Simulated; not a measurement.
# A series of single points on HfO2

System: HfO2 (R3m, 3 atoms in the cell).
Method: DFT r2SCAN, scalar-relativistic, plane waves, PAW, no spin polarisation.

The 7 runs differ only in the geometry, by a shift of atoms along one path in a fixed cell. The shift s is measured from run 4: O3 moves along the Cartesian direction (0.58, 0.58, 0.58), and Hf1 and O2 with it in fixed proportion. The structure derives from an entry of the Crystallography Open Database.

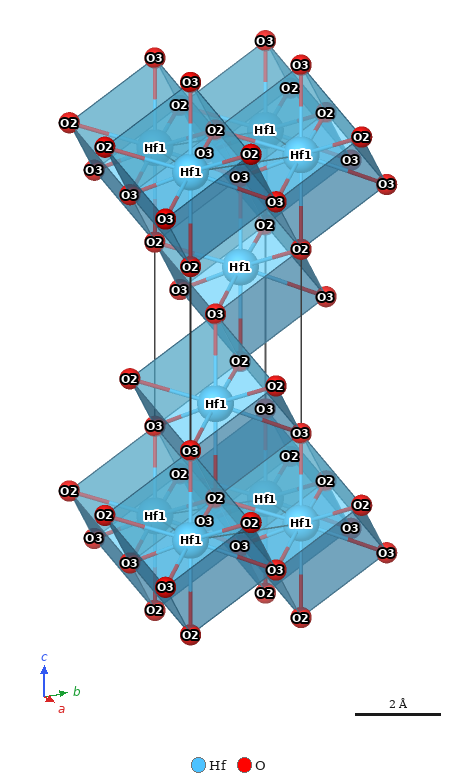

Figure 1. The structure of run 4 (polyhedral view of the cell 3 times as large as that of the calculation, set on its symmetry axes, seen slightly off an axis; polyhedra are completed across the faces of the cell; atoms are numbered from 1 in the order of the input). An atom can appear more than once, as a periodic image.

### Input of run 4
```yaml
crystal:
  lattice:
    - [0.0, 2.5575, 2.5575]
    - [2.5575, 0.0, 2.5575]
    - [2.5575, 2.5575, 0.0]
  atoms:
    - { symbol: Hf, position: [-0.0010117601, -0.0010117601, -0.0010117601] }
    - { symbol: O, position: [0.2556436976, 0.2556436976, 0.2556436976] }
    - { symbol: O, position: [0.7556436976, 0.7556436976, 0.7556436976] }
basis:
  ecutwfc: 500
kpoints:
  mp_grid: { grid: [8, 8, 8] }
hamiltonian:
  xc: r2scan
scf:
  occupations: { method: gaussian, width: 0.05 }
output:
  forces: true
  stress: true
  eigenvalues: true
```

Command:
```bash
dft run input.yaml --threads 2 --pin off --max-ram 5120MiB --backend cpu --events-out ev --progress --plain --runs-dir out
```

Lattice vectors (Å) and fractional positions of run 4:
```
   0.000000    2.557500    2.557500
   2.557500    0.000000    2.557500
   2.557500    2.557500    0.000000
Hf -0.001012 -0.001012 -0.001012
O   0.255644  0.255644  0.255644
O   0.755644  0.755644  0.755644
```

Run 6 differs from it as follows:
```diff
-    - { symbol: Hf, position: [-0.0010117601, -0.0010117601, -0.0010117601] }
-    - { symbol: O, position: [0.2556436976, 0.2556436976, 0.2556436976] }
-    - { symbol: O, position: [0.7556436976, 0.7556436976, 0.7556436976] }
+    - { symbol: Hf, position: [-0.0030352803, -0.0030352803, -0.0030352803] }
+    - { symbol: O, position: [0.2669310929, 0.2669310929, 0.2669310929] }
+    - { symbol: O, position: [0.7669310929, 0.7669310929, 0.7669310929] }
```

### Results, with one run withheld

```tsv
run	shift s of O3 (Å)	free energy per atom, from the lowest run given (meV)	pressure (GPa)	gap on the mesh (eV)	force along the path (eV/Å)
1	−0.2500	49.86	−2.51	4.38	1.886
2	−0.1500	9.69	−7.01	4.26	0.664
3	−0.0250	0.00	−8.34	4.21	−0.144
4	0.0000	1.83	−8.08	4.22	−0.297
5	0.0750	16.16	−6.20	4.28	−0.895
6	0.1000	?	?	?	?
7	0.1250	35.81	−3.96	4.34	−1.497
```

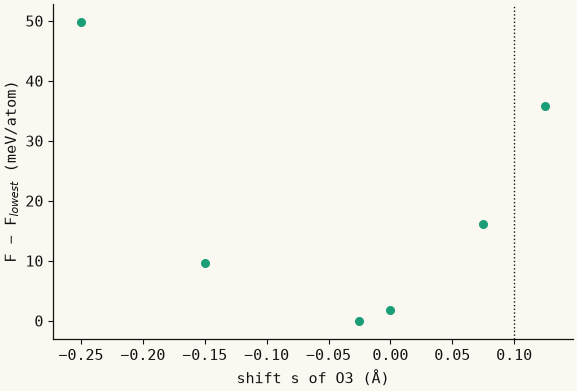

Figure 2. Free energy per atom of the runs given; the dotted line marks run 6.

Estimate the energy of run 6 from the others.

A cubic polynomial in the coordinate, fitted to the 6 runs given, misses them by at most 1.43 meV per atom. With x = s + 0.0375, it reads F = −1.5707 + 37.511 x + 1225.7 x² − 404.55 x³ (meV per atom). At run 6 it gives 25.71 meV per atom, and the run itself gives 24.73. The slope of the fit gives a force −dF/ds of −1.055 eV/Å along the path (summed over the atoms that move), and the printed forces give −1.170 eV/Å. The fit has its minimum at s = −0.0527 Å. The gap on the mesh lies between 4.21 eV (run 3) and 4.38 eV (run 1); run 6 has 4.31 eV. These are gaps of this functional on this mesh, which can miss the band edges; they aren't the measured gap.

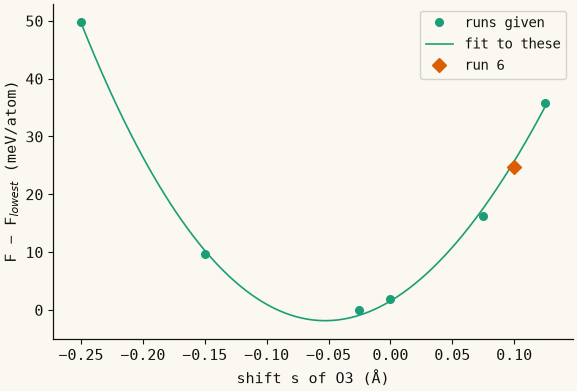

Figure 3. The fit and the withheld run.

### Output, shortened to warnings, some set-up lines, iterations and results (run 6)
```
Basis set: ecut = 500 eV, 869 PW (Γ), exchange–correlation on 108×108×108 points (64 copies of the dense FFT grid, shifted against one another)
Symmetry: 6 space group operations
k-points: 65 of 512 (time reversal used)
Initial density: superposition of atomic densities (neutral atoms: chi_scale 0, normalization atom), corrected by the library's trained network
[...]
SCF iter   1: F=—  HF=-16876.028615 eV  |F-HF|=—  |Δ(HF+E_count)|=         —  Δρ=1.16e-2  dr2=4.13e-2  dr2_τ=2.19e-1  ethr=1.77e-3  ⟨swp⟩=4.8  Hψ=5554  notcnv=0
SCF iter   2: F=—  HF=-16876.084790 eV  |F-HF|=—  |Δ(HF+E_count)|=   5.62e-2  Δρ=6.24e-3  dr2=4.06e-3  dr2_τ=2.62e-3  ethr=1.09e-4  ⟨swp⟩=2.0  Hψ=3511  notcnv=0
SCF iter   3: F=—  HF=-16876.084758 eV  |F-HF|=—  |Δ(HF+E_count)|=   3.23e-5  Δρ=2.44e-3  dr2=9.85e-4  dr2_τ=1.39e-4  ethr=1.07e-5  ⟨swp⟩=2.0  Hψ=2485  notcnv=0
SCF iter   4: F=—  HF=-16876.085094 eV  |F-HF|=—  |Δ(HF+E_count)|=   3.36e-4  Δρ=1.53e-3  dr2=5.11e-4  dr2_τ=9.49e-5  ethr=2.59e-6  ⟨swp⟩=2.0  Hψ=2665  notcnv=0
SCF iter   5: F=—  HF=-16876.084912 eV  |F-HF|=—  |Δ(HF+E_count)|=   1.82e-4  Δρ=2.84e-4  dr2=2.37e-5  dr2_τ=1.73e-6  ethr=1.35e-6  ⟨swp⟩=2.0  Hψ=2347  notcnv=0
SCF iter   6: F=—  HF=-16876.084908 eV  |F-HF|=—  |Δ(HF+E_count)|=   4.22e-6  Δρ=9.79e-5  dr2=2.89e-6  dr2_τ=3.67e-7  ethr=6.24e-8  ⟨swp⟩=2.0  Hψ=2629  notcnv=0
SCF iter   7: F=—  HF=-16876.084908 eV  |F-HF|=—  |Δ(HF+E_count)|=   3.21e-7  Δρ=5.34e-5  dr2=8.34e-7  dr2_τ=6.82e-8  ethr=7.61e-9  ⟨swp⟩=2.0  Hψ=1793  notcnv=0
SCF iter   8: F=-16876.084907 eV  HF=-16876.084907 eV  |F-HF|=1.92e-9  |Δ(HF+E_count)|=   8.66e-8  Δρ=8.60e-6  dr2=1.02e-8  dr2_τ=3.15e-9  ethr=2.63e-10  ⟨swp⟩=3.0  Hψ=6559  …
SCF 1 converged in 8 iterations: F = -16876.084907 eV  dr2 = 1.02e-8
SCF converged after 8 iterations
Free energy (F): -16876.084907 eV
Harris-Foulkes:  -16876.084907 eV  (|F-HF|=1.92e-9)
Internal energy: -16876.084907 eV  (E = F + TS)
E sigma→0 (E₀):  -16876.084907 eV
Fermi energy:    17.306732 eV
--- Per-component energies (eV) ---
  E_band       = 3.904191
  E_kinetic    = 773.058875
  E_local      = -5833.417097  (includes V_loc(G=0)·N_el)
  E_nonlocal   = -1152.796522
  E_hartree    = 2671.298706
  E_xc         = -430.535537
  E_vxc        = -504.621094  (∫ρ·V_xc dr)
  E_paw        = -7270.730329  (= ΣΔE_a)
  E_vpaw       = 1351.484389  (= ΣTr[D̂ρ^β])
  E_aug_tail   = 0.002069  (compensation charges beyond the density's cutoff)
  E_vtau       = 27.595135  (kinetic-family band-sum trace: ∫τ·v_τ [+ j·A + Jᵃ·Aᵃ] dr)
  E_ewald      = -5633.222713
  E_core_change = 0.257640  (= ΣΔE_core)
  E_smearing   = -0.000000  (= −TS)
  E_closure    = -0.000000  (closes the sum)
  Σ components = -16876.084907   (vs F -16876.084907, Δ=0.00e0)
--- Forces (eV/Å), atoms counted from 1 ---
  atom   1  Hf     0.57299287     0.57299287     0.57299287
  atom   2  O     -0.07214096    -0.07214096    -0.07214096
  atom   3  O     -0.50083642    -0.50083642    -0.50083642
  max |Σ_I F_I| component: 1.55e-5 eV/Å
--- Stress (GPa, compression-positive) ---
       -5.182573       1.850063       1.850063
        1.850063      -5.182573       1.850063
        1.850063       1.850063      -5.182573
  P = ⅓ Tr σ = -5.1826 GPa (-51.826 kbar)
```

Notes: Spin–orbit coupling is left out, which matters for Hf.

Cost: 7 timed runs behind this (r2SCAN single point; inputs of 3 atoms) took 4.2 to 6.2 s of wall time each (median 5.8 s), on 2 threads of virtual AMD Turin (Zen 5). The hosts were shared, so the times are rough. The program was a development build.
